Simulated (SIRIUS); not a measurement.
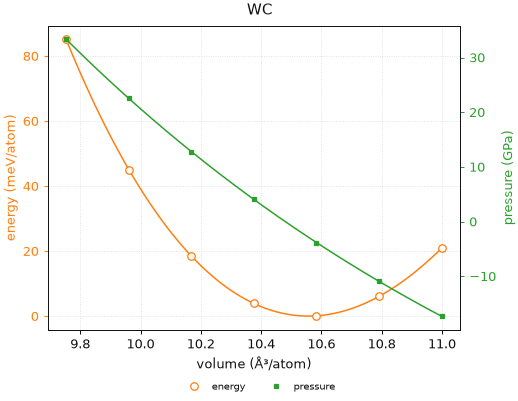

Plotted: energy and pressure against volume for WC, space group P-6m2 (No. 187).

Cell as given: a = 2.906 Å, b = 2.907 Å, c = 2.837 Å, α = 90.00°, β = 90.00°, γ = 120.00°; 2 atoms.

How it was computed, with SIRIUS 7.10.0: plane-wave DFT, no spin polarisation; energies at scaled volumes of the given cell, shape and fractions fixed, counted from the fit's minimum, third-order Birch-Murnaghan fit. Level: PBE.

- k mesh: 5×5×5
- occupations: Fermi–Dirac
- smearing width: 0.05 eV
- potentials: gbrv pbe 1.5
- wave cutoff: 557.3 eV
- density cutoff: 5442 eV

The printed pressures vanish at a volume slightly off the minimum of the energy fit, as a finite basis (Pulay stress) and smearing make them.

> How stiff is the solid, and where is its volume at rest?

A third-order Birch–Murnaghan fit gives V0 = 10.56 Å³/atom, B0 = 388 GPa and B′ = 4.2.

> How does the pressure vary with volume?

It falls from 33.31 GPa at volume 9.75 Å³/atom to −17.30 GPa at 11.00 Å³/atom, and changes sign near 10.48 Å³/atom.

Limits of the calculation: coarse k mesh; the atomic fractions, and in a volume scan the shape, are frozen while scaling, which makes layered, chain and framework solids too stiff.

Timing: the SIRIUS run behind this (2 atoms in its input) took 69 s of wall time on one thread of Arm Neoverse V2. The host was shared with other jobs, which can slow a run.
